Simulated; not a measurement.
Here is a crystal structure:

```
Nb Ru
1.0
     3.05884    0.00000    0.00000
     0.00000    3.05884    0.00000
     0.00000    0.00000    3.44629
Nb Ru
1 1
Cartesian
  0.0000 0.0000 0.0000
  1.5294 1.5294 1.7231
```

> Say what kind of structure these coordinates give.

The formula is NbRu. It belongs to space group P4/mmm (No. 123) and has a primitive tetragonal lattice. The cell has 2 atoms, namely 1 Nb, 1 Ru. About every Nb there are eight Ru and four Nb (2.77 Å to Ru, 3.06 Å to Nb). Ru bonds to eight Nb and four Ru (2.77 Å to Nb, 3.06 Å to Ru). Not all metal-metal contacts are counted. The bonds build a three-dimensional framework.

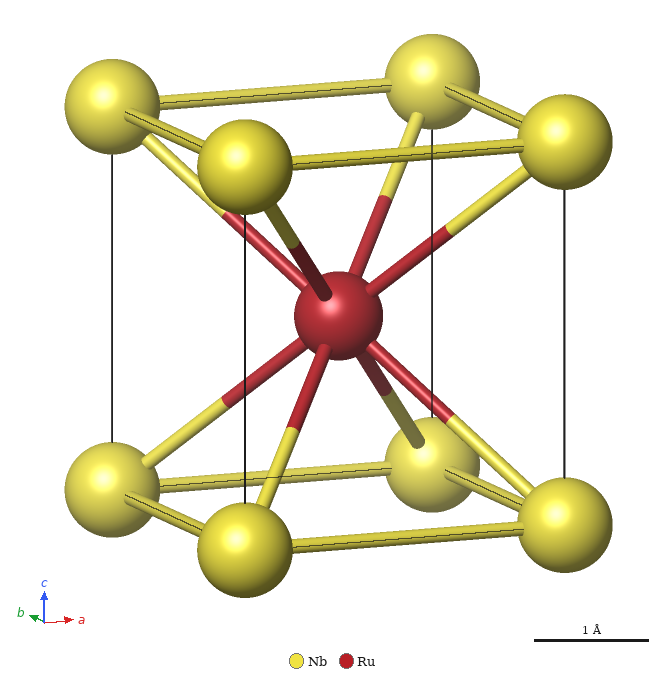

Drawn in the ball-and-stick manner and seen slightly off an axis. The lines enclose the conventional unit cell; boundary atoms appear with their images. Colours: niobium yellow, ruthenium red.

Starting structure: a structure as deposited in the Crystallography Open Database. The cell was then strained or its atoms displaced on purpose. It went into a calculation with the program.

At this level of theory the cell isn't at rest (stretched, at -9 GPa), so its distances can differ from those at equilibrium, the more so the softer the solid.

The run behind this (2 atoms in its input) needed 53 s on one thread of Arm Neoverse V1, with a peak memory of 0.59 GiB. Launch command: `dft run input.yaml --threads 1 --pin off --max-ram 3072MiB --backend cpu --events-out ev --progress --plain --runs-dir out`. The host was shared with other jobs. The program was a development build.
